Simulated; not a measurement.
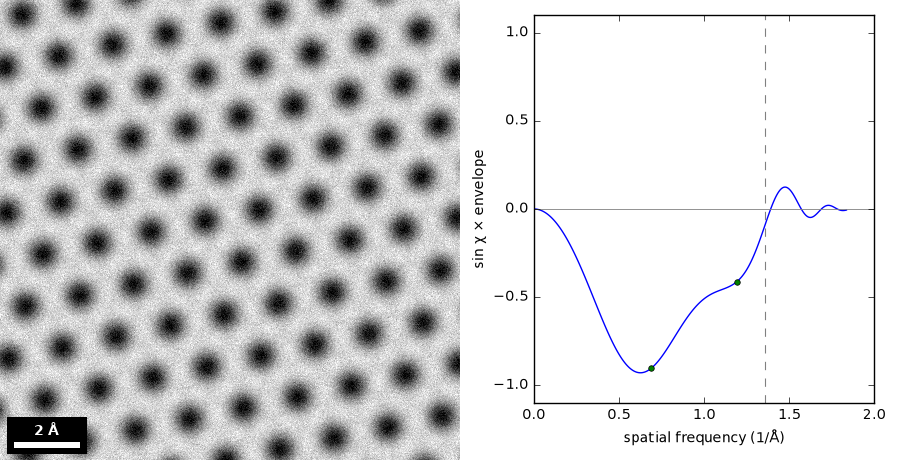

Phase-contrast TEM-like image of Ti (Fm-3m, No. 225) along [111]. Simulated in the weak-phase-object approximation with neutral-atom potentials: 300 kV, Cs = 20 µm, defocus −75 Å (negative is underfocus), defocus spread 15 Å, aperture 1.36 1/Å. Shot noise was added. Structure: coordinates from a relaxation with the program, DFT r2SCAN, scalar-relativistic, plane waves, PAW.

The plot gives the contrast transfer function, the aperture (dashed) and the crystal's spatial frequencies that carry visible contrast (dots).

Do the atom columns appear dark or bright, and why?

Dark. With positive Cs and underfocus sin χ is negative over the pass band, so the strongest columns (Ti) come out darker than the background.

What point resolution do these settings give, and which lattice spacings pass?

About 0.7 Å (0.66 |Cs|^(1/4) λ^(3/4) with λ = 0.0197 Å). The spacings that carry visible contrast are {220} at 1.45 Å, {422} at 0.84 Å.

Run time: the r2SCAN cell relaxation behind this needed 29 s (wall time) on one thread (processor not recorded). The program was a development build.
